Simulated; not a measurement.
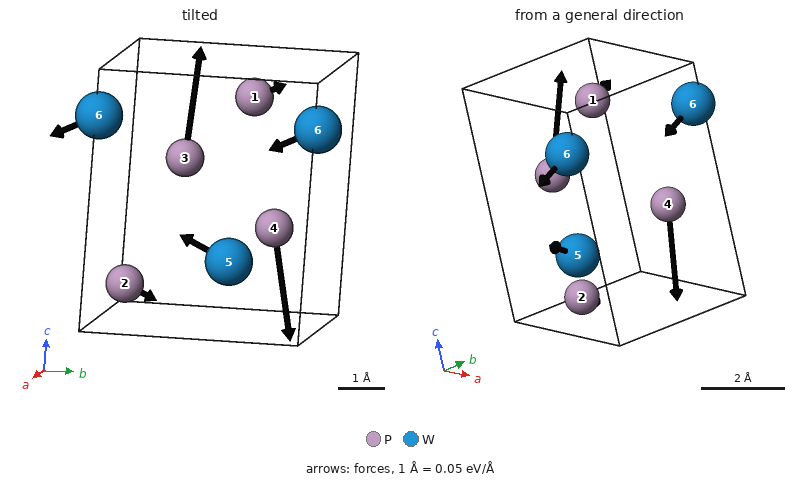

Spheres-only representation of a periodic structure, projected slightly off an axis and from a general direction. The cell (the run's own, in a reduced setting) is outlined; an atom on or near a face, edge or corner is repeated at each equivalent position. The arrows are the computed forces on the atoms.

System: P$_{2}$W. Run with DFT PBE, scalar-relativistic, plane waves, PAW and these settings: wavefunction cutoff 420 eV, k-points about 0.21 Å⁻¹ apart, Gaussian smearing of 0.05 eV, no spin polarisation.

Do the forces show a relaxed structure?

No. The atoms still feel forces of up to about 0.11 eV/Å, above a usual threshold of 0.01 to 0.03 eV/Å.

Find the atom with the largest force.

P3 and P4, about 0.11 eV/Å.

Origin of the cell: a structure as deposited in the Crystallography Open Database. The cell was then strained or its atoms displaced on purpose. A calculation with the program used it as input.

Run time: the PBE single point behind this (6 atoms in its input) took 7.9 s of wall time on 4 threads of Arm Neoverse V1, with a peak memory of 0.55 GiB. The host was shared, so the time is rough. The program was a development build.
